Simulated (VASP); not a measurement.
# Run report: Al₂Ru, density-of-states run (part 2 of 2)

Al₂Ru (6 atoms in the cell); Kohn-Sham DFT of a periodic cell, r2SCAN with rVV10, VASP PAW PBE potentials, recommended, no spin polarisation (VASP 6.6.1); cutoff 520 eV, 9×9×3 k-mesh, tetrahedron occupations. The structure derives from a Materials Project entry.

Geometry of the input (Å; fractional positions):
```
3.1208  0.0000  0.0000
0.0000  3.1208  0.0000
0.0000  0.0000  8.4436
Ru 0.0000  0.0000  0.0000
Ru 0.5000  0.5000  0.5000
Al 0.0000  0.0000  0.3408
Al 0.0000  0.0000  0.6592
Al 0.5000  0.5000  0.8408
Al 0.5000  0.5000  0.1592
```

**Parts of OUTCAR, continued**
```
   IVDW    =     0    specifies the selected vdW correction
   LEPSILON=     F    determine dielectric tensor
   LRPA    =     F    only Hartree local field effects (RPA)
 non-spin polarized calculation
 Fermi weights with tetrahedron method with Bloechl corrections
  energy-cutoff  :      520.00
  volume of cell :       82.24
 maximum number of plane-waves:      2242
 NGX is ok and might be reduce to    24
   NGX = 11   NGY = 11   NGZ = 31

 number of electron      39.9999989 magnetization

 Free energy of the ion-electron system (eV)
  ---------------------------------------------------
  ext. energy  EPLUGINS =         0.00000000
  ---------------------------------------------------
  free energy    TOTEN  =       -81.53742947 eV

  energy without entropy =      -81.53742947  energy(sigma->0) =      -81.53742947

 E-fermi :  10.6491     XC(G=0): -12.8777     alpha+bet :-18.5494

 val. band max:       10.6785666226   @ k =   0.2222   0.2222   0.0000
 cond. band min:      10.6384808266   @ k =   0.3333   0.3333   0.0000
 fundamental gap:     -0.0400857961
 Fermi energy:        10.6491323206

 k-point     1 :       0.0000    0.0000    0.0000
  band No.  band energies     occupation
      1     -33.4797      2.00000
      2     -33.4797      2.00000
      3     -33.4796      2.00000
      4     -33.4796      2.00000
      5     -33.3997      2.00000
      6     -33.3968      2.00000
      7      -1.0017      2.00000
      8       0.9420      2.00000
      9       1.6420      2.00000
     10       4.8183      2.00000
     11       6.4561      2.00000
     12       6.6414      2.00000
     13       7.8240      2.00000
     14       8.4039      2.00000
     15       8.4039      2.00000
     16       8.4944      2.00000
     17       8.8524      2.00000
     18       8.8524      2.00000
     19       9.4350      2.00000
     20       9.4610      2.00000
     21      13.1211      0.00000
     22      13.9377      0.00000
     23      13.9377      0.00000
     24      15.3230      0.00000
     25      17.0340      0.00000
     26      17.0340      0.00000
     27      17.0722      0.00000
     28      17.1897      0.00000
     29      17.1897      0.00000

 k-point     2 :       0.1111    0.0000    0.0000
  band No.  band energies     occupation
      1     -33.4971      2.00000
      2     -33.4970      2.00000
      3     -33.4782      2.00000
      4     -33.4781      2.00000
      5     -33.3977      2.00000
      6     -33.3950      2.00000
      7      -0.7864      2.00000
      8       1.0955      2.00000
      9       1.8802      2.00000
     10       5.0054      2.00000
     11       6.4890      2.00000
     12       6.7250      2.00000
     13       7.4897      2.00000
     14       7.8150      2.00000
     15       8.4549      2.00000
     16       8.6770      2.00000
     17       8.8786      2.00000
     18       9.1837      2.00000
     19       9.1916      2.00000
     20       9.1918      2.00000
     21      12.7134      0.00000
     22      13.0654      0.00000
     23      14.2822      0.00000
     24      14.5301      0.00000
     25      16.0459      0.00000
     26      17.2027      0.00000
     27      17.2822      0.00000
     28      17.5361      0.00000
     29      17.5461      0.00000

 k-point     3 :       0.2222    0.0000    0.0000
  band No.  band energies     occupation
      1     -33.5409      2.00000
      2     -33.5408      2.00000
      3     -33.4743      2.00000
      4     -33.4742      2.00000
      5     -33.3927      2.00000
      6     -33.3905      2.00000
      7      -0.1537      2.00000
      8       1.5476      2.00000
      9       2.5652      2.00000
     10       5.5257      2.00000
     11       6.3327      2.00000
     12       6.4575      2.00000
     13       6.8849      2.00000
     14       7.7403      2.00000
     15       8.2926      2.00000
     16       8.5921      2.00000
     17       8.6266      2.00000
     18       8.6367      2.00000
     19       8.9421      2.00000
     20       9.3574      2.00000
     21      11.2383      0.00000
     22      12.8090      0.00000
     23      13.7442      0.00000
     24      14.4178      0.00000
     25      15.1271      0.00000
     26      16.4634      0.00000
     27      17.5597      0.00000
     28      17.8159      0.00000
     29      18.3816      0.00000

 k-point     4 :       0.3333    0.0000    0.0000
  band No.  band energies     occupation
      1     -33.5903      2.00000
      2     -33.5903      2.00000
      3     -33.4698      2.00000
      4     -33.4697      2.00000
      5     -33.3869      2.00000
      6     -33.3855      2.00000
      7       0.8598      2.00000
      8       2.2710      2.00000
      9       3.6093      2.00000
     10       5.3368      2.00000
     11       5.3861      2.00000
     12       6.2459      2.00000
     13       6.8140      2.00000
     14       7.7050      2.00000
     15       7.9623      2.00000
     16       8.1060      2.00000
     17       8.1174      2.00000
     18       8.7700      2.00000
     19       8.8124      2.00000
     20       9.0021      2.00000
     21      10.7827      0.00000
     22      12.0945      0.00000
     23      13.5763      0.00000
     24      14.0692      0.00000
     25      14.9845      0.00000
     26      16.2628      0.00000
     27      17.9325      0.00000
     28      18.0283      0.00000
     29      18.8763      0.00000

 k-point     5 :       0.4444    0.0000    0.0000
  band No.  band energies     occupation
      1     -33.6224      2.00000
      2     -33.6224      2.00000
      3     -33.4669      2.00000
      4     -33.4669      2.00000
      5     -33.3829      2.00000
      6     -33.3824      2.00000
      7       2.1973      2.00000
      8       3.2123      2.00000
      9       3.7617      2.00000
     10       4.2847      2.00000
     11       4.8688      2.00000
     12       6.0517      2.00000
     13       7.0490      2.00000
     14       7.5550      2.00000
     15       7.8125      2.00000
     16       7.8170      2.00000
     17       7.8899      2.00000
     18       8.1861      2.00000
     19       8.9260      2.00000
     20       9.0075      2.00000
     21      11.0119      0.00000
     22      11.4327      0.00000
     23      13.5028      0.00000
     24      13.9510      0.00000
     25      15.1303      0.00000
     26      16.5182      0.00000
     27      17.6414      0.00000
     28      18.7160      0.00000
     29      19.2578      0.00000

 [... the levels of 18 k-points are left out ...]

 k-point    24 :       0.4444    0.1111    0.3333
  band No.  band energies     occupation
      1     -33.6203      2.00000
      2     -33.6203      2.00000
      3     -33.4837      2.00000
      4     -33.4837      2.00000
      5     -33.3811      2.00000
      6     -33.3809      2.00000
      7       2.5280      2.00000
      8       2.9732      2.00000
      9       4.0112      2.00000
     10       4.2541      2.00000
     11       5.4825      2.00000
     12       6.1197      2.00000
     13       6.7367      2.00000
     14       7.1082      2.00000
     15       7.6056      2.00000
     16       7.6743      2.00000
     17       8.2898      2.00000
     18       8.3064      2.00000
     19       9.0815      2.00000
     20       9.1456      2.00000
     21      11.1630      0.00000
     22      11.4234      0.00000
     23      13.7710      0.00000
     24      14.0410      0.00000
     25      15.6918      0.00000
     26      15.9326      0.00000
     27      16.4293      0.00000
     28      16.7938      0.00000
     29      17.9521      0.00000

 [... further k-points ...]

------------------------ aborting loop because EDIFF is reached ----------------------------------------

  FORCE on cell =-STRESS in cart. coord.  units (eV):
  Direction    XX          YY          ZZ          XY          YZ          ZX
  --------------------------------------------------------------------------------------
  -------------------------------------------------------------------------------------
  Total       -0.3655366     -0.3655366     -0.4253725      0.0000000      0.0000000     -0.0000000
  in kB       -7.1214654     -7.1214654     -8.2871998      0.0000000      0.0000000     -0.0000000
  external PRESSURE =      -7.5100435 kB  Pullay stress =       0.0000000 kB

 VOLUME and BASIS-vectors are now :
 -----------------------------------------------------------------------------
  energy-cutoff  :      520.00
  volume of cell :       82.24
      direct lattice vectors                 reciprocal lattice vectors
     3.120843240  0.000000000  0.000000000     0.320426219  0.000000000  0.000000000
     0.000000000  3.120843240  0.000000000     0.000000000  0.320426219  0.000000000
     0.000000000  0.000000000  8.443611180     0.000000000  0.000000000  0.118432739

 POSITION                                       TOTAL-FORCE (eV/Angst)
 -----------------------------------------------------------------------------------
      0.00000      0.00000      0.00000         0.000000      0.000000     -0.000000
      1.56042      1.56042      4.22181        -0.000000     -0.000000     -0.000000
      0.00000      0.00000      2.87756        -0.000000      0.000000     -0.003589
      0.00000      0.00000      5.56605         0.000000     -0.000000      0.003589
      1.56042      1.56042      7.09937        -0.000000      0.000000     -0.003589
      1.56042      1.56042      1.34424         0.000000     -0.000000      0.003589
 -----------------------------------------------------------------------------------
    total drift:                                0.000000      0.000000      0.000000

  FREE ENERGIE OF THE ION-ELECTRON SYSTEM (eV)
  ---------------------------------------------------
  free  energy   TOTEN  =       -81.5374294669 eV

  energy  without entropy=      -81.5374294669  energy(sigma->0) =      -81.53742947

 total charge

# of ion       s       p       d       tot
------------------------------------------
    1        0.334   6.297   6.143  12.775
    2        0.334   6.297   6.143  12.775
    3        0.397   0.426   0.000   0.823
    4        0.397   0.426   0.000   0.823
    5        0.397   0.426   0.000   0.823
    6        0.397   0.426   0.000   0.823
--------------------------------------------------
tot          2.258  14.296  12.287  28.841
```

**CONTCAR**
```
Ru Al
   1.00000000000000
     3.1208432400000001    0.0000000000000000    0.0000000000000000
     0.0000000000000000    3.1208432400000001    0.0000000000000000
     0.0000000000000000    0.0000000000000000    8.4436111799999995
  Ru              Al
     2     4
Direct
     0.0000000000000000    0.0000000000000000    0.0000000000000000
     0.5000000000000000    0.5000000000000000    0.5000000000000000
     0.0000000000000000    0.0000000000000000    0.3407978099999980
     0.0000000000000000    0.0000000000000000    0.6592021900000020
     0.5000000000000000    0.5000000000000000    0.8407978099999980
     0.5000000000000000    0.5000000000000000    0.1592021900000020

  0.00000000E+00  0.00000000E+00  0.00000000E+00
  0.00000000E+00  0.00000000E+00  0.00000000E+00
  0.00000000E+00  0.00000000E+00  0.00000000E+00
  0.00000000E+00  0.00000000E+00  0.00000000E+00
  0.00000000E+00  0.00000000E+00  0.00000000E+00
  0.00000000E+00  0.00000000E+00  0.00000000E+00
```

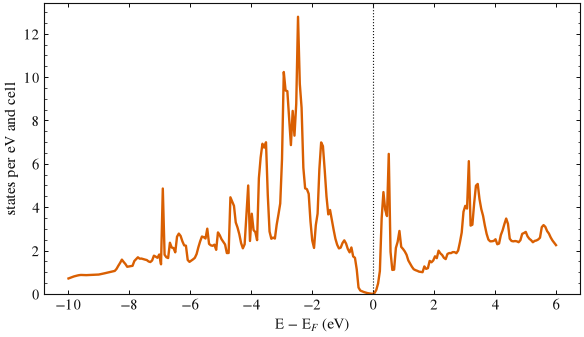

Density of states from the levels on the mesh of the run, whose fine structure reflects that mesh, with energies from the Fermi level of the run. At the top of the window the curve may fall because the computed bands end.

**Results in brief**

```csv
quantity,value
outcome,converged
space group (tolerance 0.01 Å),I4/mmm (139)
electrons treated,40
free energy,−81.5374 eV
Fermi energy of the self-consistent step,10.649 eV
gap on the k-point mesh,none (metallic)
pressure,−0.75 GPa
largest force (length of the vector),0.004 eV/Å
```

Hardware used: one MPI rank of Intel Xeon Platinum 8375C (Ice Lake).
